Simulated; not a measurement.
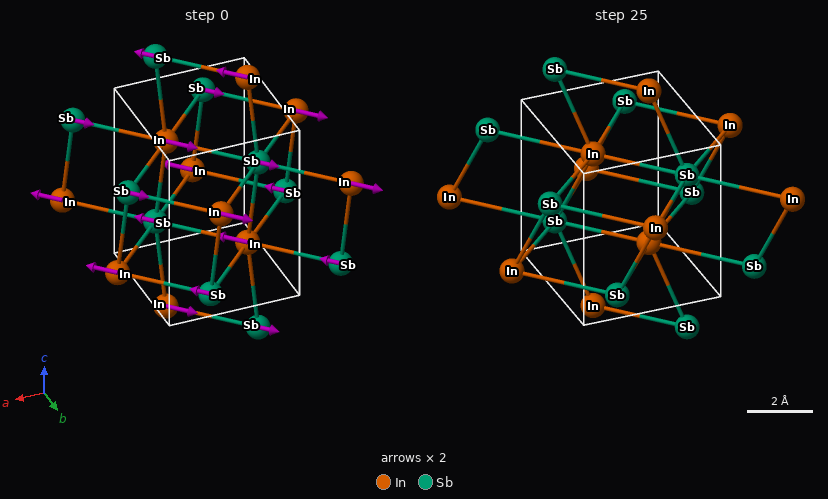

The structure of a crystal of InSb (set up in Cmcm) before (left) and after (right) a relaxation, at one scale. The purple arrows give the displacements (the part carried along by the change of the cell is left out), magnified 2 times.

A ball-and-stick model of the cell of the calculation, seen from a free direction.

Theory: DFT PBE, scalar-relativistic, plane waves, PAW.

Input file:
```yaml
crystal:
  lattice:
    - [3.063314, -3.081373, 0.0]
    - [3.063314, 3.081373, 0.0]
    - [0.0, 0.0, 6.126894]
  atoms:
    - { symbol: In, position: [0.279411, 0.720589, 0.25] }
    - { symbol: In, position: [0.720589, 0.279411, 0.75] }
    - { symbol: Sb, position: [0.777205, 0.222795, 0.25] }
    - { symbol: Sb, position: [0.222795, 0.777205, 0.75] }
basis:
  ecutwfc: 420
kpoints:
  mp_grid: { grid: [10, 10, 8] }
hamiltonian:
  xc: pbe
scf:
  occupations: { method: gaussian, width: 0.1 }
output:
  forces: true
  stress: true
  eigenvalues: true
relax:
  adjacent_minimum: "off"
  f_tol: 0.005
  max_steps: 80
  cell: { stress_tol: 0.05 }
```

Run as
```bash
dft run input.yaml --threads 2 --pin off --max-ram 5120MiB --backend cpu --events-out ev --progress --plain --runs-dir out
```

Describe what moved and what it gained.

Answer. The largest moves relative to the cell, 0.53 Å, are those of In1 and In2. In1 goes along [1 −1 0]. By element the largest moves are In 0.53 Å, Sb 0.36 Å. The drawn cell changes as follows: a = b 4.345 → 4.505 Å (+3.7 %), c 6.127 → 5.631 Å (−8.1 %), γ 90.3° → 94.8°; the volume changes by −1.6 %. Among the contacts that change: In1–Sb3 3.095 → 3.505 Å, In1–Sb3 (another image) 3.068 → 3.128 Å, In1–Sb3 (another image) 3.063 → 3.054 Å, In1–Sb4 3.083 → 3.089 Å. Among the angles between lasting bonds that change: Sb4–In1–Sb4 167.0° → 131.4°, In2–Sb3–In2 167.0° → 131.4°, Sb3–In1–Sb4 96.5° → 114.3°. The space group stays Cmcm (No. 63). After 22 accepted moves (25 points after the start) the energy has fallen by 10.8 meV per atom. The largest force component goes from 0.011 to 0.00065 eV/Å. The pressure goes from 0.09 to −0.01 GPa. The line search rejected the trial steps at points 18, 22 of the run, counted from 0. At 1 point the geometry stayed and the basis and grid were re-selected for the new cell (energy shift of 0.1 meV per atom at most each time).
